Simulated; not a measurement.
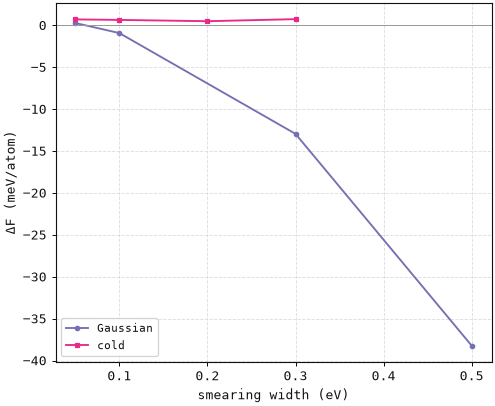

Free energy against smearing width for several smearing schemes.
The run: TiSi (Cmmm, 2 atoms in the cell), by the program, DFT PBE, scalar-relativistic, plane waves, PAW; cutoff 420 eV, 16×16×12 k-mesh.
ΔF is counted from the tetrahedron result.

How far does each scheme shift the free energy at its largest width?

Answer. Gaussian smearing: −38 meV/atom at 0.5 eV. Cold smearing: within 1 meV/atom of zero at 0.3 eV. Plain smearing lowers the free energy by a term of second order in the width; Methfessel–Paxton and cold smearing are built to cancel that term.

Timing: 9 timed runs behind this (PBE single point; inputs of 2 atoms) took 2.3 to 3 s of wall time each (median 2.5 s), on 2 threads (processor not recorded). The program was a development build.
